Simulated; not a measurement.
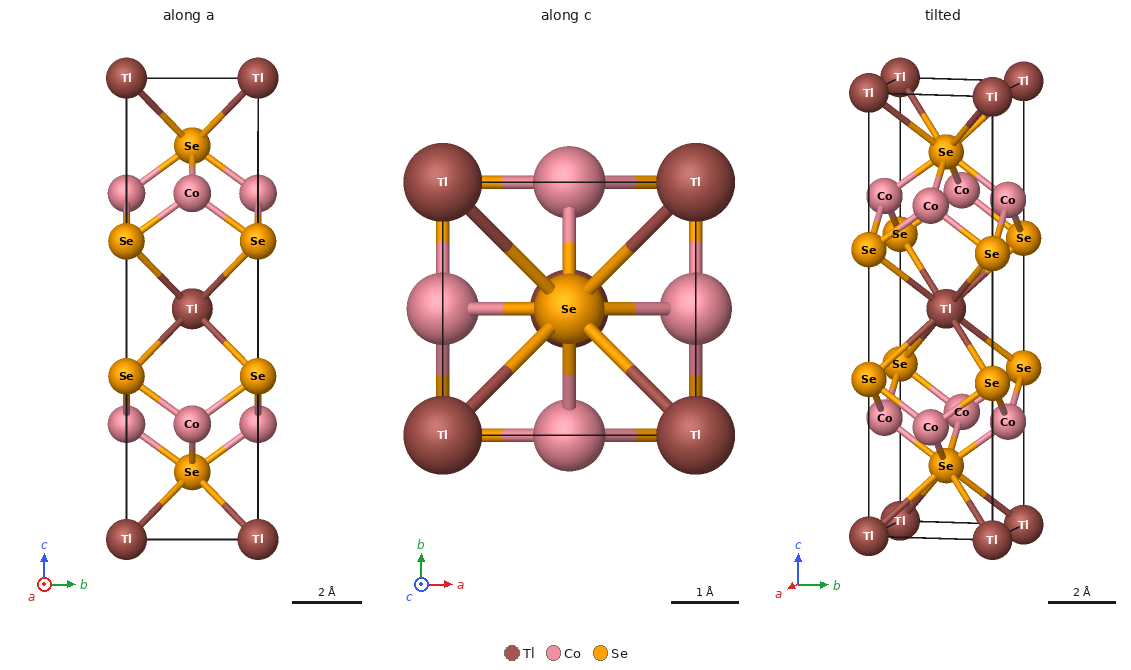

View along the a axis, along the c axis and slightly off an axis, drawn as a ball-and-stick model. Thin lines show the conventional unit cell, with boundary atoms drawn in all their periodic places.

Q: What ratio of elements does the structure have?

A: TlCo2Se2. The cell holds 2 Tl, 4 Co, 4 Se, counting shared atoms by their share.

Q: Identify the space group.

A: I4/mmm (No. 139), with Tl on 2a, Co on 4d and Se on 4e.

Q: Which prototype does it follow?

A: ThCr₂Si₂ type.

Q: What surrounds each Tl atom?

A: Eight Se in a cubic arrangement at about 3.3 Å. Some metal-metal contacts may not be counted.

Q: Describe the connectivity.

A: The bonds build a three-dimensional framework.

It goes back to a structure as deposited in the Crystallography Open Database. Earlier steps of the study may have refined or changed the cell and positions. It went into a calculation with the program.

The PBE+D4 single point behind this (5 atoms in its input) took 5.7 s of wall time on one thread (processor not recorded). The command was `dft run input.yaml --threads 1 --pin off --max-ram 1331MiB --backend cpu --events-out ev --progress --plain --runs-dir out`. The program was a development build.
